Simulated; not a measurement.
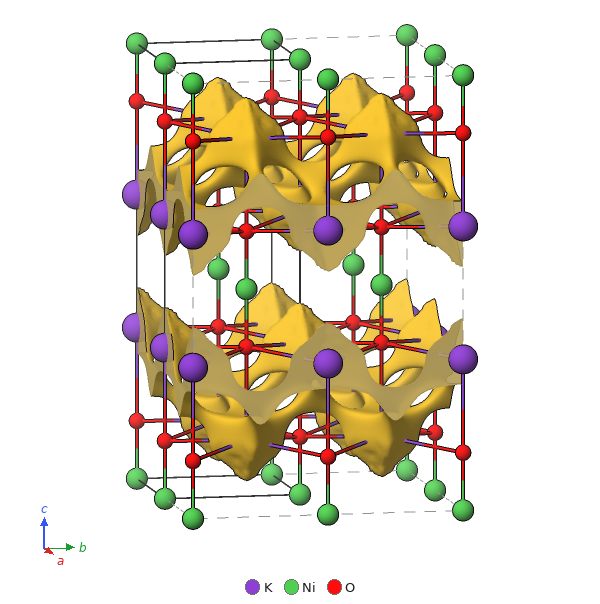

Bond-valence mismatch map for K+ in K₂NiO₂ (I4/mmm, No. 139): the yellow surface encloses the points where |V − 1| < 0.6 v.u. (2×2×1 cells, view slightly off an axis). Pale faces close the region where the drawn box cuts it.

At each point the valence sum V of a K+ ion is computed from the anions within 5 Å (s = exp((R0 − d)/b), R0 fitted to published crystal structures with b = 0.37 Å; R0: K+–O 2.088 Å). Points too close to the other cations are excluded (2.7 Å from Ni). The other K+ ions are ignored. This is an empirical screen for pathways, not an energy calculation.

Source of the atomic positions: the end point of a relaxation with DFT, PAW plane waves, pbe, spin-orbit.

```
K Ni O
1.0
     4.01566    0.00000    0.00000
     0.00000    4.01566    0.00000
     0.00000    0.00000   12.80762
K Ni O
4 2 4
Direct
  0.00000 0.00000 0.65279
  0.50000 0.50000 0.84721
  0.50000 0.50000 0.15279
  0.00000 0.00000 0.34721
  0.00000 0.00000 0.00000
  0.50000 0.50000 0.50000
  0.00000 0.00000 0.86723
  0.50000 0.50000 0.63277
  0.50000 0.50000 0.36723
  0.00000 0.00000 0.13277
```

### What pathways for K+ does the map suggest at this level (counting the regions that come within 0.6 Å of a K site)?

The regions form a two-dimensional network in layers parallel to (001).

### At which mismatch do paths open?

From a mismatch of about 0.45 v.u. the regions form a two-dimensional network in layers parallel to (001). From a mismatch of about 0.70 v.u. the regions form a three-dimensional network. These are grid estimates, good to about 0.1 v.u.

### What is the valence sum at the K sites themselves?

0.68 v.u., against the formal 1.

The run behind this (5 atoms in its input) took 16 min (wall time) on 2 threads (processor not recorded). The command was `dft run input.yaml --threads 2 --pin off --max-ram 2560MiB --backend cpu --events-out ev --progress --plain --runs-dir out`. The program was a development build.
